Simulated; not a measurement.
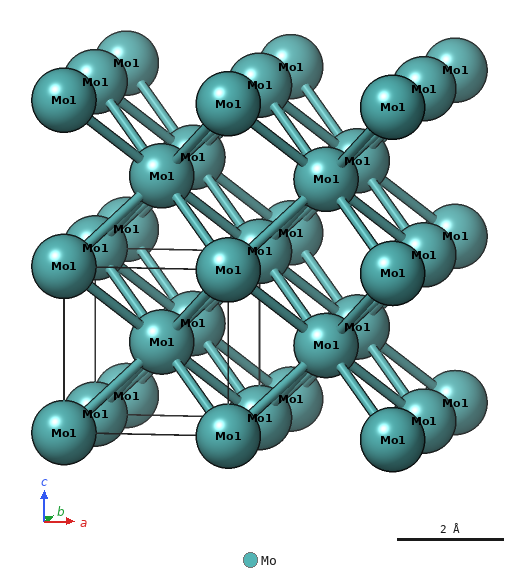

The starting point is solid Mo (set up in Im-3m). Style: ball-and-stick. Shown: the conventional cell (2 times the calculation's cell), repeated 2 × 2 × 2 with one cell outlined, slightly off an axis. Lengths and directions refer to the drawn axes.

Theory: DFT PBE, scalar-relativistic, plane waves, PAW. Settings: plane-wave cutoff 420 eV; k-point mesh 18 × 18 × 18; occupations gaussian; smearing width 0.1 eV; no spin polarisation.

The variant: All lengths are scaled by −2.0 % (volume −6.0 %), the atoms keeping their fractional coordinates. No relaxation follows.

The input:
```yaml
crystal:
  lattice:
    - [-1.5479622279, 1.5479622279, 1.5479622279]
    - [1.5479622279, -1.5479622279, 1.5479622279]
    - [1.5479622279, 1.5479622279, -1.5479622279]
  atoms:
    - { symbol: Mo, position: [0.0, 0.0, 0.0] }
basis:
  ecutwfc: 420
kpoints:
  mp_grid: { grid: [18, 18, 18] }
hamiltonian:
  xc: pbe
scf:
  occupations: { method: gaussian, width: 0.1 }
output:
  forces: true
  stress: true
  eigenvalues: true
```

Command:
```bash
dft run input.yaml --threads 1 --pin off --max-ram 2560MiB --backend cpu --events-out ev --progress --plain --runs-dir out
```

> What does the calculation give for the changed structure?

It costs 51.1 meV per atom. The pressure goes from 0.0 to 18.4 GPa. All forces vanish by symmetry. Some distances before and after: Mo–Mo 2.737 → 2.681 Å. The space group stays Im-3m (No. 229).

The changed structure in the same view:

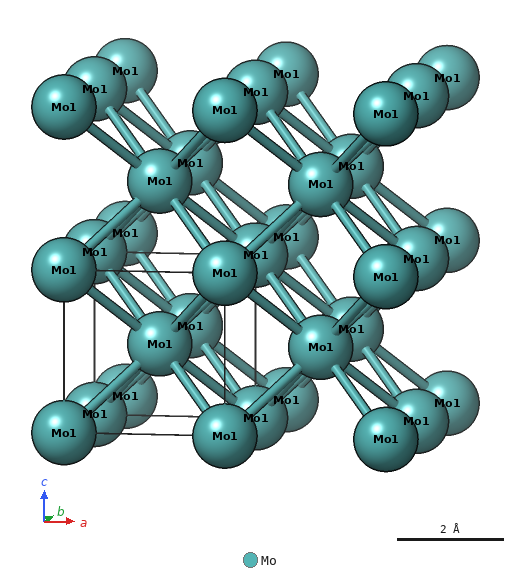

Cost: of two timed runs behind this (PBE single point), the shorter needed 1.9 s of wall time and the longer 13 s, on one thread of Arm Neoverse V1. The hosts were shared, so the times are rough. The program was a development build.
